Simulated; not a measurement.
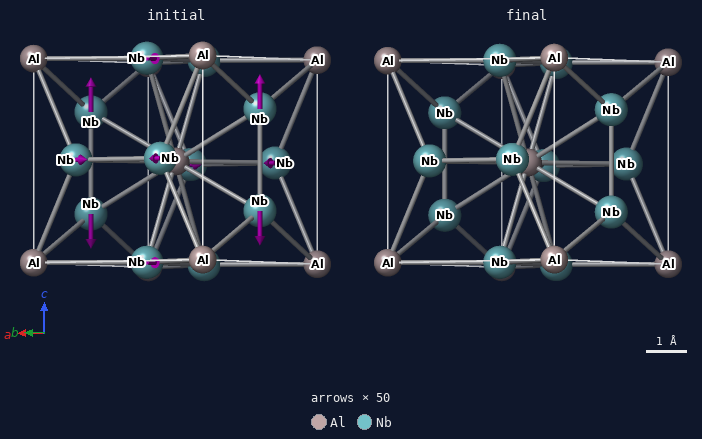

The structure of crystalline Nb3Al (set up in Pm-3n) before (left) and after (right) a relaxation, at one scale. The purple arrows give the displacements (the part carried along by the change of the cell is left out), magnified 50 times.

Style: ball-and-stick. Shown: the cell of the calculation, from a free direction.

Method: DFT PBEsol, scalar-relativistic, plane waves, PAW; settings changed.

The input:
```yaml
crystal:
  lattice:
    - [5.1965534713, 0.0, 0.0]
    - [0.0, 5.1965534713, 0.0]
    - [0.0, 0.0, 5.1965534713]
  atoms:
    - { symbol: Al, position: [0.0, 0.0, 0.0] }
    - { symbol: Al, position: [0.5, 0.5, 0.5] }
    - { symbol: Nb, position: [0.25, 0.0, 0.5] }
    - { symbol: Nb, position: [0.75, 0.0, 0.5] }
    - { symbol: Nb, position: [0.0, 0.5, 0.25] }
    - { symbol: Nb, position: [0.0, 0.5, 0.75] }
    - { symbol: Nb, position: [0.5, 0.75, 0.0] }
    - { symbol: Nb, position: [0.5, 0.25, 0.0] }
basis:
  ecutwfc: 420
kpoints:
  mp_grid: { grid: [8, 7, 9] }
hamiltonian:
  xc: pbesol
scf:
  occupations: { method: gaussian, width: 0.1 }
  max_iter: 100
output:
  forces: true
  eigenvalues: true
  stress: true
relax:
  adjacent_minimum: "off"
  f_tol: 0.005
  max_steps: 50
  cell: { stress_tol: 0.05 }
```

Command:
```bash
dft run input.yaml --threads 2 --pin off --max-ram 5120MiB --backend cpu --events-out ev --progress --plain --runs-dir out
```

Summarise the run.

Answer. The run was cut off at its time limit before the relaxation converged, so the last structure is only a point on the way. The input was poor on purpose: a mesh that breaks the symmetry. After 5 accepted moves (8 points after the start) the energy has fallen by 8.7 meV per atom. Largest force component: 0.022 eV/Å at the start, 0.013 eV/Å at the end. The pressure goes from −4.95 to −0.01 GPa. The line search rejected the trial steps at points 1, 5, 7 of the run, counted from 0. The largest moves relative to the cell, 0.018 Å, are those of Nb5 and Nb6. Nb6 goes along +c. Al stays in place. The volume changes by −3.0 %, with a 5.197 → 5.121 Å (−1.4 %), b 5.197 → 5.167 Å (−0.6 %), c 5.197 → 5.143 Å (−1.0 %). Some distances before and after: Nb5–Nb6 2.598 → 2.536 Å, Nb3–Nb4 2.598 → 2.547 Å, Nb5–Nb7 3.182 → 3.131 Å, Nb7–Nb8 2.598 → 2.559 Å. The space group (tolerance 0.01 Å) goes from Pm-3n (No. 223) to Pmmm (No. 47).

The run behind this (8 atoms in its input) was stopped at its time limit after 1.7 min of wall time on 2 threads of Intel Xeon 6975P-C (Granite Rapids), with a peak memory of 0.77 GiB. The host was shared, and the program was a development build.
